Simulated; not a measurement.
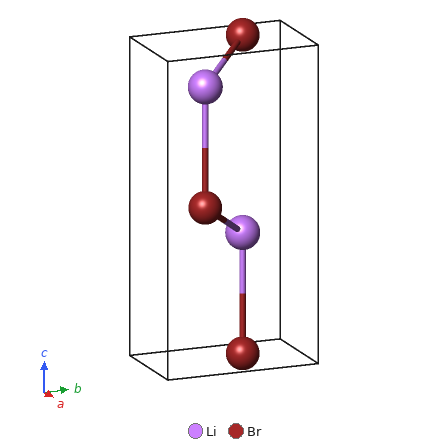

System: LiBr, space group P6_3mc (No. 186). The picture shows the cell.

The given structure:
```yaml
crystal:
  lattice:
    - [4.15695, 0.00000, 0.00000]
    - [-2.07847, 3.60002, 0.00000]
    - [0.00000, 0.00000, 6.68918]
  atoms:
    - { symbol: Li, position: [0.66667, 0.33333, 0.87719] }
    - { symbol: Li, position: [0.33333, 0.66667, 0.37719] }
    - { symbol: Br, position: [0.66667, 0.33333, 0.49780] }
    - { symbol: Br, position: [0.33333, 0.66667, 0.99780] }
```

Computed with an electronic-structure code: Born effective charges by linear response at the zone centre, in units of the proton charge, Cartesian axes of the given cell; DFT, r2SCAN, plane waves, PAW. Level: r2SCAN, no spin polarisation.

```csv
setting,value
periodic directions,3
potentials,PAW
wave cutoff,500 eV
k mesh,6×6×4
```

Describe the result: the mean Born effective charge of each atom. The cases: Li 1; Li 2; Br 1; Br 2.

All are equal in size, 1.03 e, and the charges add up to 0.00 e. The diagonal components of each atom differ by at most 0.02 e. The Born charge xx, in e, is 1.02 for Li 1, 1.02 for Li 2, −1.02 for Br 1 and −1.02 for Br 2. The Born charge zz, in e, is 1.042 for Li 1, 1.042 for Li 2, −1.042 for Br 1 and −1.042 for Br 2.

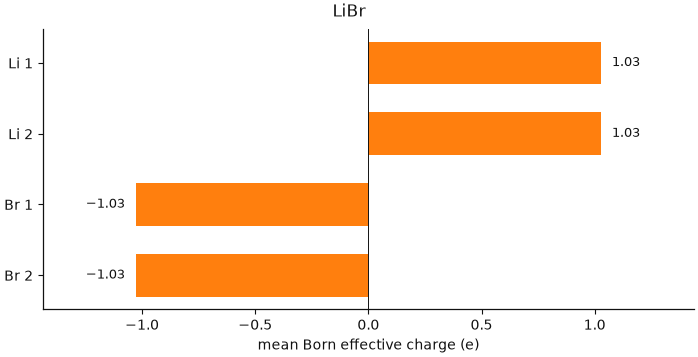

Cost: the run behind this (4 atoms in its input) needed 55 s on 2 threads of AMD EPYC 7R13 (Zen 3), with a peak memory of 1.3 GiB. The command was `dft run input.yaml --threads 2 --pin off --max-ram 29491MiB --backend cpu --events-out ev --progress --plain --runs-dir out`. The host was shared, so the time is rough. The program was a development build.
